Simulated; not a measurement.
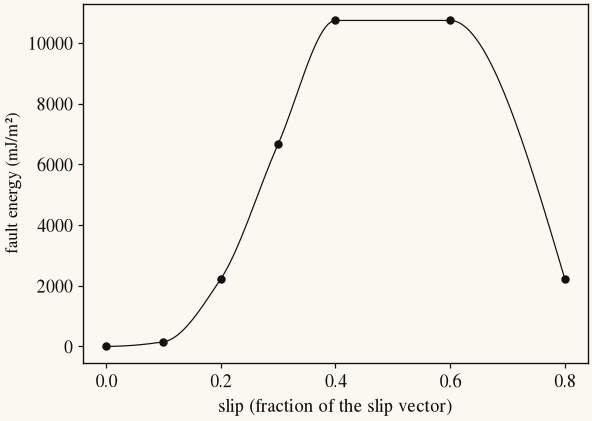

**Figure.** Fault energy against slip for TaN, space group Fm-3m (No. 225).

The points at slip 0.6 and 0.8 follow from computed ones by symmetry.

The highest fault energy among the points, a lower bound to the barrier to rigid slip along this vector, is 10700 mJ/m² at slip 0.4; no local minimum, hence no metastable fault, shows among the points.

Method: rigid slide of a crystal across a plane by tilting cell vector c, one fault a cell, unrelaxed, by plane-wave density functional theory with PAW datasets, free energies less that of the undisturbed cell; scalar-relativistic. Level: PBEsol, no spin polarisation.

wave cutoff 420 eV; k mesh 14×19×7; occupations Gaussian; smearing width 0.15 eV; k shift (0, 0, 0) (mesh steps); start relaxed; height of the cut 0 (fraction of cell vector c); slip vector (1, 0) (multiples of cell vectors a and b).

Structure:
```yaml
crystal:
  lattice:
    - [4.37569, 0.00000, 0.00000]
    - [0.00000, 2.18784, -2.18784]
    - [0.00000, 6.56353, 6.56353]
  atoms:
    - { symbol: Ta, position: [0.50000, 0.00000, 0.24998] }
    - { symbol: Ta, position: [0.00000, 0.50000, 0.41665] }
    - { symbol: Ta, position: [0.50000, 0.00000, 0.58332] }
    - { symbol: Ta, position: [0.00000, 0.50000, 0.74998] }
    - { symbol: Ta, position: [0.50000, 0.00000, 0.91665] }
    - { symbol: Ta, position: [0.00000, 0.50000, 0.08332] }
    - { symbol: N, position: [0.00000, 0.00000, 0.24998] }
    - { symbol: N, position: [0.50000, 0.50000, 0.41665] }
    - { symbol: N, position: [0.00000, 0.00000, 0.58332] }
    - { symbol: N, position: [0.50000, 0.50000, 0.74998] }
    - { symbol: N, position: [0.00000, 0.00000, 0.91665] }
    - { symbol: N, position: [0.50000, 0.50000, 0.08332] }
```

Limits of the calculation: atoms far too close at some points of the scan.

Run times: 5 of the runs behind this (PBEsol single point; inputs of 12 atoms) took 63 s to 1.8 min of wall time each (median 82 s), on 2 threads of Intel Xeon 6975P-C (Granite Rapids). Launch command: `dft run input.yaml --threads 2 --pin off --max-ram 5120MiB --backend cpu --events-out ev --progress --plain --runs-dir out`. The hosts were shared, so the times are rough. The program was a development build.
